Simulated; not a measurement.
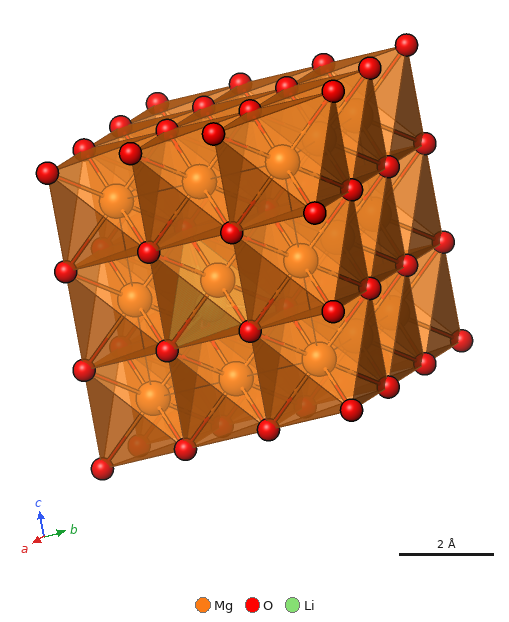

Fig. 1: The input geometry (polyhedral view of the cell of the calculation, seen slightly off an axis; polyhedra are completed across the faces of the cell).

# Geometry relaxation of LiMg$_{8}$O$_{8}$ (part 1 of 3)

The run: geometry relaxation of LiMg$_{8}$O$_{8}$ (defect cell, 17 atoms in the cell). Method and program: DFT PBE, scalar-relativistic, plane waves, PAW, spin-polarised.

The structure derives from an entry of the Crystallography Open Database. It belongs to a series of runs on one base structure; here: end point A relaxed.

## The program's output
```
Engine: dft, aarch64-unknown-linux-gnu
Pseudopotentials: kind: paw
Pseudopotential: Mg, paw, valence charge 10, recommended cutoff 420 eV (normal), Mg.paw
Pseudopotential: O, paw, valence charge 6, recommended cutoff 420 eV (normal), O.paw
Pseudopotential: Li, paw, valence charge 3, recommended cutoff 420 eV (normal), Li.paw
Functional definition: PBE
  parameter kappa = 0.804
  parameter beta = 0.06672455060314922
  exchange = pbe_x(kappa = kappa, mu = beta*pi^2/3)
  correlation = pbe_c(beta = beta)
Crystal: 17 atoms, lattice volume = 119.186 Å³
Basis set: ecut = 420 eV, 2277 PW (Γ), exchange–correlation on 80×80×80 points (8 copies of the dense FFT grid, shifted against one another)
Bands: 83, of which v1, the nominal top of the filled ones, is band 66 counted from 1 (65 counted from 0)
Symmetry: 1 space group operations
Space group: P1 (ITA 1), of the structure as read, at distance tolerance 4.9e-5 Å
Magnetic group: BNS 1.1 (UNI 1), of the structure as read, at distance tolerance 4.9e-5 Å
k-points: 8
Non-local potential: Mg, projectors of the file, l = 0: 3, l = 1: 2, l = 2: 1
Non-local potential: O, projectors of the file, l = 0: 2, l = 1: 2, l = 2: 1
Non-local potential: Li, projectors of the file, l = 0: 3, l = 1: 2, l = 2: 1
PAW form: soft (Blöchl's): semilocal exchange-correlation on the pseudo side does not see the compensation charge
PAW one-centre angular grid: Mg, 110 points (default); XC on 64 Gauss nodes
PAW one-centre angular grid: O, 110 points (default); XC on 64 Gauss nodes
PAW one-centre angular grid: Li, 110 points (default); XC on 64 Gauss nodes
Initial density: superposition of atomic densities (chi_scale 0.1, normalization cell, long waves kept (reshape's long-wave potential 0.02 eV rms))
Starting moments: Σ|m| = 1 μB on 1 of 17 sites
Initial wavefunctions: pseudopotential atomic-orbital guess
Functional: x = pbe(κ = 0.804, μ = 0.2195149727645171), c = pbe(β = 0.06672455060314922)
SCF iter   1: F=—  HF=-20140.612965 eV  |F-HF|=—  |Δ(HF+E_count)|=         —  Δρ=6.14e-2 (↑5.56e-2 ↓6.14e-2)  dr2=7.00e0  dr2_m=1.83e0  M=0.750 μB ∫|m|=0.751 μB  β_m=0.30  ethr=3.10e-3  ⟨swp⟩=6.1  Hψ=5435  notcnv=0  defer=12
preconditioner: auto → Resta (q_TF=auto, 2.772 Å⁻¹)  ε∞=3.2  [insulator: Δε(μ)=0.028 eV  Ē_g=18.277 eV  σ=0.020 eV  W_gap=0.68  n_scr=50 (ndim 8)  ℏωp=27.4 eV  f_vac=0.000  D(μ)=4.74/eV (n_scr^D=50)  ε∞_Penn≈3.2]
spin=Collinear: Resta preconditioning applied to the charge; magnetization (m = ρ↑ − ρ↓) channel mixes plain (no charge-response kernel on spin).
SCF iter   2: F=—  HF=-20139.454320 eV  |F-HF|=—  |Δ(HF+E_count)|=    1.16e0  Δρ=4.30e-2 (↑3.85e-2 ↓4.30e-2)  dr2=3.18e0  dr2_m=9.27e-1  M=0.750 μB ∫|m|=0.751 μB  β_m=0.30  ethr=3.10e-3  ⟨swp⟩=2.0  Hψ=1643  notcnv=0  defer=172
preconditioner: auto → Kerker (q_TF=auto, 2.772 Å⁻¹)  [metal: Δε(μ)=0.009 eV  Ē_g=18.280 eV  σ=0.020 eV  W_gap=0.25  n_scr=50 (ndim 8)  ℏωp=27.4 eV  f_vac=0.000  D(μ)=9.22/eV (n_scr^D=112)]
spin=Collinear: Kerker preconditioning applied to the charge; magnetization (m = ρ↑ − ρ↓) channel mixes plain (no charge-response kernel on spin).
SCF iter   3: F=—  HF=-20139.168088 eV  |F-HF|=—  |Δ(HF+E_count)|=   2.86e-1  Δρ=2.29e-2 (↑2.24e-2 ↓2.29e-2)  dr2=1.37e-1  dr2_m=4.82e-1  M=0.750 μB ∫|m|=0.752 μB  β_m=0.30  ethr=2.43e-3  ⟨swp⟩=3.0  Hψ=2266  notcnv=0  defer=172
SCF iter   4: F=—  HF=-20139.299757 eV  |F-HF|=—  |Δ(HF+E_count)|=   1.32e-1  Δρ=1.52e-2 (↑1.52e-2 ↓1.51e-2)  dr2=2.11e-2  dr2_m=2.42e-1  M=0.750 μB ∫|m|=0.753 μB  β_m=0.30  ethr=1.05e-4  ⟨swp⟩=2.8  Hψ=2399  notcnv=0  defer=154
SCF iter   5: F=—  HF=-20139.364772 eV  |F-HF|=—  |Δ(HF+E_count)|=   6.50e-2  Δρ=1.08e-2 (↑1.08e-2 ↓1.06e-2)  dr2=1.15e-2  dr2_m=1.22e-1  M=0.750 μB ∫|m|=0.755 μB  β_m=0.30  ethr=1.61e-5  ⟨swp⟩=2.0  Hψ=2419  notcnv=0  defer=154
SCF iter   6: F=—  HF=-20139.397002 eV  |F-HF|=—  |Δ(HF+E_count)|=   3.22e-2  Δρ=7.58e-3 (↑7.58e-3 ↓7.45e-3)  dr2=1.37e-3  dr2_m=6.14e-2  M=0.750 μB ∫|m|=0.757 μB  β_m=0.30  ethr=8.74e-6  ⟨swp⟩=2.0  Hψ=2220  notcnv=0  defer=154
SCF iter   7: F=—  HF=-20139.412746 eV  |F-HF|=—  |Δ(HF+E_count)|=   1.57e-2  Δρ=5.38e-3 (↑5.38e-3 ↓5.28e-3)  dr2=6.90e-4  dr2_m=3.10e-2  M=0.750 μB ∫|m|=0.759 μB  β_m=0.30  ethr=1.05e-6  ⟨swp⟩=2.0  Hψ=2337  notcnv=0  defer=154
Mixer restart at iter 7: flushing history
spin-set hold released at iteration 7 (site moments contracting): the magnetisation degrees of freedom join the quasi-Newton model from the next iteration; the mixer history was flushed
SCF iter   8: F=—  HF=-20139.421186 eV  |F-HF|=—  |Δ(HF+E_count)|=   8.44e-3  Δρ=3.84e-3 (↑3.84e-3 ↓3.74e-3)  dr2=6.03e-4  dr2_m=1.56e-2  M=0.750 μB ∫|m|=0.762 μB  β_m=0.65  ethr=5.27e-7  ⟨swp⟩=2.0  Hψ=2147  notcnv=0  defer=154
SCF iter   9: F=—  HF=-20139.430227 eV  |F-HF|=—  |Δ(HF+E_count)|=   9.04e-3  Δρ=1.91e-4 (↑1.91e-4 ↓1.80e-4)  dr2=2.06e-4  dr2_m=2.32e-5  M=0.750 μB ∫|m|=0.773 μB  β_m=0.82  ethr=4.60e-7  ⟨swp⟩=2.3  Hψ=2245  notcnv=0  defer=154
SCF iter  10: F=—  HF=-20139.430217 eV  |F-HF|=—  |Δ(HF+E_count)|=   9.73e-6  Δρ=9.71e-5 (↑9.71e-5 ↓8.55e-5)  dr2=8.73e-5  dr2_m=3.12e-6  M=0.750 μB ∫|m|=0.775 μB  β_m=0.91  ethr=1.57e-7  ⟨swp⟩=1.9  Hψ=1430  notcnv=0  defer=154
iter 11 did not close the SCF: its close was put off for a magnetic moment that had not settled (scf_convergence_deferred on its scf_iter line)
SCF iter  11: F=-20139.430187 eV  HF=-20139.430190 eV  |F-HF|=3.18e-6  |Δ(HF+E_count)|=   2.66e-5  Δρ=4.93e-5 (↑4.93e-5 ↓2.59e-5)  dr2=7.39e-6  dr2_m=9.50e-7  M=0.750 μB ∫|m|=0.776 μB  β_m=0.96  ethr=1.72e-8  ⟨swp⟩=7.8  Hψ=8944  notcnv=0
iter 12 did not close the SCF: its close was put off for a magnetic moment that had not settled (scf_convergence_deferred on its scf_iter line)
SCF iter  12: F=-20139.430189 eV  HF=-20139.430192 eV  |F-HF|=3.16e-6  |Δ(HF+E_count)|=   2.16e-6  Δρ=3.66e-5 (↑3.66e-5 ↓2.11e-5)  dr2=5.86e-6  dr2_m=2.96e-7  M=0.750 μB ∫|m|=0.776 μB  β_m=0.98  ethr=5.64e-9  ⟨swp⟩=6.8  Hψ=7999  notcnv=0
iter 13 did not close the SCF: its close was put off for a magnetic moment that had not settled (scf_convergence_deferred on its scf_iter line)
SCF iter  13: F=-20139.430190 eV  HF=-20139.430192 eV  |F-HF|=2.60e-6  |Δ(HF+E_count)|=   1.47e-7  Δρ=2.26e-5 (↑2.26e-5 ↓1.16e-5)  dr2=3.77e-6  dr2_m=6.32e-8  M=0.750 μB ∫|m|=0.776 μB  β_m=0.99  ethr=4.47e-9  ⟨swp⟩=6.6  Hψ=7808  notcnv=0
iter 14 did not close the SCF: its close was put off for a magnetic moment that had not settled (scf_convergence_deferred on its scf_iter line)
SCF iter  14: F=-20139.430191 eV  HF=-20139.430191 eV  |F-HF|=1.03e-7  |Δ(HF+E_count)|=   1.35e-6  Δρ=1.45e-5 (↑1.45e-5 ↓6.73e-6)  dr2=2.34e-7  dr2_m=7.52e-8  M=0.750 μB ∫|m|=0.776 μB  β_m=0.99  ethr=2.88e-9  ⟨swp⟩=6.0  Hψ=8180  notcnv=0
iter 15 did not close the SCF: its close was put off for a magnetic moment that had not settled (scf_convergence_deferred on its scf_iter line)
SCF iter  15: F=-20139.430191 eV  HF=-20139.430191 eV  |F-HF|=3.16e-8  |Δ(HF+E_count)|=   3.31e-7  Δρ=1.23e-5 (↑1.23e-5 ↓2.87e-6)  dr2=2.85e-7  dr2_m=4.47e-8  M=0.750 μB ∫|m|=0.776 μB  β_m=1.00  ethr=1.79e-10  ⟨swp⟩=5.1  Hψ=7693  notcnv=0
SCF iter  16: F=-20139.430191 eV  HF=-20139.430191 eV  |F-HF|=4.34e-8  |Δ(HF+E_count)|=   1.09e-7  Δρ=5.54e-6 (↑5.54e-6 ↓2.38e-6)  dr2=9.51e-8  dr2_m=6.76e-9  M=0.750 μB ∫|m|=0.776 μB  ethr=1.79e-10  ⟨swp⟩=5.1  Hψ=7692  notcnv=0
SCF 1 converged in 16 iterations: F = -20139.430191 eV  dr2 = 9.51e-8
  greatest PAW one-centre occupation: 1.002 electrons in one spin orbital (limit 2), on the Li atom at site 16 (counted from 0), in its partial waves of l = 0
relax step   1: F+E_penalty+E_count = -20139.43019125 eV  Δ(F+E_penalty+E_count) = +0.000e0 eV  max|allowed force component| = 3.722e0 eV/Å  Δτ_max = 0.0000 Å  (16 SCF iters, dr2 threshold 2.25e-5 eV, accepted)
Initial density: handed on by an earlier stage of this run
[...]
Starting moments: Σ|m| = 1 μB on 1 of 17 sites; this step starts from the density that it was given
Initial wavefunctions: those handed on with the density
preconditioner: auto → Kerker (q_TF=auto, 2.772 Å⁻¹)  [metal: Δε(μ)=0.014 eV  Ē_g=18.386 eV  σ=0.020 eV  W_gap=0.38  n_scr=50 (ndim 8)  ℏωp=27.4 eV  f_vac=0.000  D(μ)=7.27/eV (n_scr^D=64)]
spin=Collinear: Kerker preconditioning applied to the charge; magnetization (m = ρ↑ − ρ↓) channel mixes plain (no charge-response kernel on spin).
relax step   2: F+E_penalty+E_count = -20140.26321560 eV  Δ(F+E_penalty+E_count) = -8.330e-1 eV  max|allowed force component| = 2.588e0 eV/Å  Δτ_max = 0.0422 Å  (5 SCF iters, dr2 threshold 1.00e-4 eV, accepted)
preconditioner: auto → Kerker (q_TF=auto, 2.772 Å⁻¹)  [metal: Δε(μ)=0.005 eV  Ē_g=18.331 eV  σ=0.020 eV  W_gap=0.13  n_scr=50 (ndim 8)  ℏωp=27.4 eV  f_vac=0.000  D(μ)=18.46/eV (n_scr^D=306)]
spin=Collinear: Kerker preconditioning applied to the charge; magnetization (m = ρ↑ − ρ↓) channel mixes plain (no charge-response kernel on spin).
preconditioner: auto → Resta (q_TF=auto, 2.772 Å⁻¹)  ε∞=3.2  [insulator: Δε(μ)=0.050 eV  Ē_g=18.304 eV  σ=0.020 eV  W_gap=0.52  n_scr=50 (ndim 8)  ℏωp=27.4 eV  f_vac=0.000  D(μ)=17.87/eV (n_scr^D=282)  ε∞_Penn≈3.2]
spin=Collinear: Resta preconditioning applied to the charge; magnetization (m = ρ↑ − ρ↓) channel mixes plain (no charge-response kernel on spin).
relax step   3: F+E_penalty+E_count = -20141.11969003 eV  Δ(F+E_penalty+E_count) = -8.565e-1 eV  max|allowed force component| = 4.312e-1 eV/Å  Δτ_max = 0.0983 Å  (10 SCF iters, dr2 threshold 1.00e-4 eV, accepted)
preconditioner: auto → Resta (q_TF=auto, 2.772 Å⁻¹)  ε∞=3.2  [insulator: Δε(μ)=0.026 eV  Ē_g=18.318 eV  σ=0.020 eV  W_gap=0.63  n_scr=50 (ndim 8)  ℏωp=27.4 eV  f_vac=0.000  D(μ)=8.41/eV (n_scr^D=88)  ε∞_Penn≈3.2]
spin=Collinear: Resta preconditioning applied to the charge; magnetization (m = ρ↑ − ρ↓) channel mixes plain (no charge-response kernel on spin).
relax step   4: F+E_penalty+E_count = -20141.15610295 eV  Δ(F+E_penalty+E_count) = -3.641e-2 eV  max|allowed force component| = 1.721e-1 eV/Å  Δτ_max = 0.0215 Å  (7 SCF iters, dr2 threshold 1.16e-5 eV, accepted)
preconditioner: auto → Resta (q_TF=auto, 2.772 Å⁻¹)  ε∞=3.2  [insulator: Δε(μ)=0.066 eV  Ē_g=18.312 eV  σ=0.020 eV  W_gap=0.98  n_scr=50 (ndim 8)  ℏωp=27.4 eV  f_vac=0.000  D(μ)=0.88/eV (n_scr^D=0)  ε∞_Penn≈3.2]
spin=Collinear: Resta preconditioning applied to the charge; magnetization (m = ρ↑ − ρ↓) channel mixes plain (no charge-response kernel on spin).
relax step   5: F+E_penalty+E_count = -20141.15904967 eV  Δ(F+E_penalty+E_count) = -2.947e-3 eV  max|allowed force component| = 1.066e-1 eV/Å  Δτ_max = 0.0037 Å  (5 SCF iters, dr2 threshold 1.85e-6 eV, accepted)
preconditioner: auto → Resta (q_TF=auto, 2.772 Å⁻¹)  ε∞=3.2  [insulator: Δε(μ)=0.064 eV  Ē_g=18.313 eV  σ=0.020 eV  W_gap=0.97  n_scr=50 (ndim 8)  ℏωp=27.4 eV  f_vac=0.000  D(μ)=0.97/eV (n_scr^D=0)  ε∞_Penn≈3.2]
spin=Collinear: Resta preconditioning applied to the charge; magnetization (m = ρ↑ − ρ↓) channel mixes plain (no charge-response kernel on spin).
relax step   6: F+E_penalty+E_count = -20141.15847380 eV  Δ(F+E_penalty+E_count) = +5.759e-4 eV  max|allowed force component| = 9.502e-2 eV/Å  Δτ_max = 0.0064 Å  (5 SCF iters, dr2 threshold 1.81e-6 eV, rejected (line search))
preconditioner: auto → Resta (q_TF=auto, 2.772 Å⁻¹)  ε∞=3.2  [insulator: Δε(μ)=0.063 eV  Ē_g=18.312 eV  σ=0.020 eV  W_gap=0.97  n_scr=50 (ndim 8)  ℏωp=27.4 eV  f_vac=0.000  D(μ)=1.04/eV (n_scr^D=0)  ε∞_Penn≈3.2]
spin=Collinear: Resta preconditioning applied to the charge; magnetization (m = ρ↑ − ρ↓) channel mixes plain (no charge-response kernel on spin).
relax step   7: F+E_penalty+E_count = -20141.15964996 eV  Δ(F+E_penalty+E_count) = -6.003e-4 eV  max|allowed force component| = 7.524e-2 eV/Å  Δτ_max = 0.0032 Å  (6 SCF iters, accepted)
preconditioner: auto → Resta (q_TF=auto, 2.772 Å⁻¹)  ε∞=3.2  [insulator: Δε(μ)=0.050 eV  Ē_g=18.313 eV  σ=0.020 eV  W_gap=0.93  n_scr=50 (ndim 8)  ℏωp=27.4 eV  f_vac=0.000  D(μ)=2.37/eV (n_scr^D=14)  ε∞_Penn≈3.2]
spin=Collinear: Resta preconditioning applied to the charge; magnetization (m = ρ↑ − ρ↓) channel mixes plain (no charge-response kernel on spin).
relax step   8: F+E_penalty+E_count = -20141.15918920 eV  Δ(F+E_penalty+E_count) = +4.608e-4 eV  max|allowed force component| = 8.997e-2 eV/Å  Δτ_max = 0.0068 Å  (5 SCF iters, dr2 threshold 2.17e-6 eV, rejected (line search))
preconditioner: auto → Resta (q_TF=auto, 2.772 Å⁻¹)  ε∞=3.2  [insulator: Δε(μ)=0.063 eV  Ē_g=18.312 eV  σ=0.020 eV  W_gap=0.97  n_scr=50 (ndim 8)  ℏωp=27.4 eV  f_vac=0.000  D(μ)=1.00/eV (n_scr^D=0)  ε∞_Penn≈3.2]
spin=Collinear: Resta preconditioning applied to the charge; magnetization (m = ρ↑ − ρ↓) channel mixes plain (no charge-response kernel on spin).
relax step   9: F+E_penalty+E_count = -20141.15996337 eV  Δ(F+E_penalty+E_count) = -3.134e-4 eV  max|allowed force component| = 4.055e-2 eV/Å  Δτ_max = 0.0033 Å  (7 SCF iters, accepted)
preconditioner: auto → Resta (q_TF=auto, 2.772 Å⁻¹)  ε∞=3.2  [insulator: Δε(μ)=0.063 eV  Ē_g=18.313 eV  σ=0.020 eV  W_gap=0.97  n_scr=50 (ndim 8)  ℏωp=27.4 eV  f_vac=0.000  D(μ)=1.04/eV (n_scr^D=0)  ε∞_Penn≈3.2]
spin=Collinear: Resta preconditioning applied to the charge; magnetization (m = ρ↑ − ρ↓) channel mixes plain (no charge-response kernel on spin).
relax step  10: F+E_penalty+E_count = -20141.15976536 eV  Δ(F+E_penalty+E_count) = +1.980e-4 eV  max|allowed force component| = 4.436e-2 eV/Å  Δτ_max = 0.0057 Å  (6 SCF iters, rejected (line search))
preconditioner: auto → Resta (q_TF=auto, 2.772 Å⁻¹)  ε∞=3.2  [insulator: Δε(μ)=0.062 eV  Ē_g=18.313 eV  σ=0.020 eV  W_gap=0.97  n_scr=50 (ndim 8)  ℏωp=27.4 eV  f_vac=0.000  D(μ)=1.06/eV (n_scr^D=0)  ε∞_Penn≈3.2]
spin=Collinear: Resta preconditioning applied to the charge; magnetization (m = ρ↑ − ρ↓) channel mixes plain (no charge-response kernel on spin).
relax step  11: F+E_penalty+E_count = -20141.16008575 eV  Δ(F+E_penalty+E_count) = -1.224e-4 eV  max|allowed force component| = 1.019e-2 eV/Å  Δτ_max = 0.0028 Å  (6 SCF iters, accepted)
```

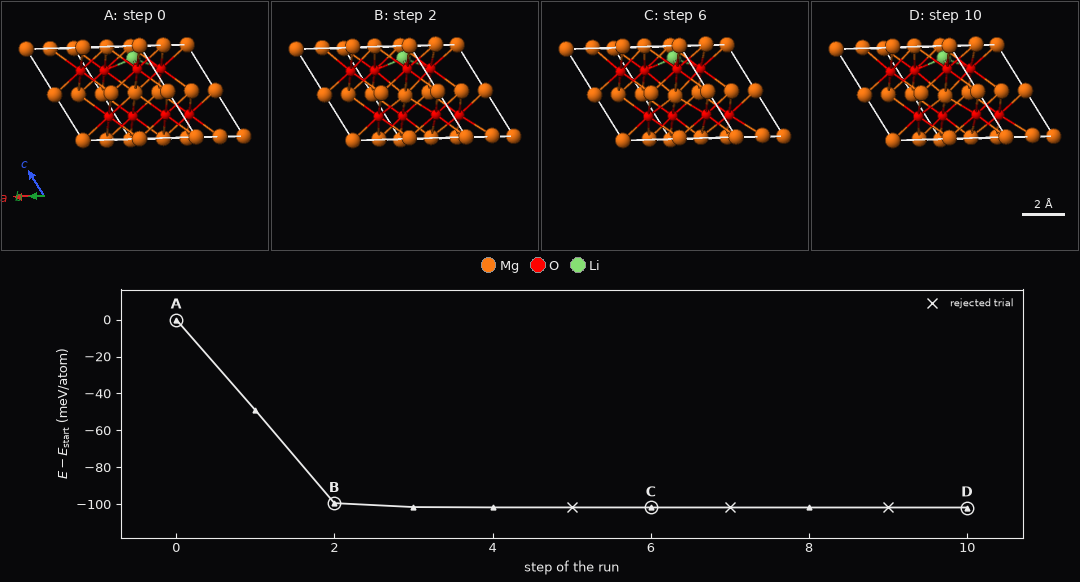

Fig. 2: Frames of the relaxation (ball-and-stick view of the cell of the calculation (origin shifted), seen at an oblique angle) above the curves, on which the letters mark them (the first geometry is step 0 here and step 1 in the log).

Timing: a run of the PBE relaxation behind this (17 atoms in its input) needed 51 s on 2 threads of Arm Neoverse V2. Command: `dft run input.yaml --threads 2 --pin off --max-ram 5120MiB --backend cpu --events-out ev --progress --plain --runs-dir out`. The host was shared with other jobs. The program was a development build.
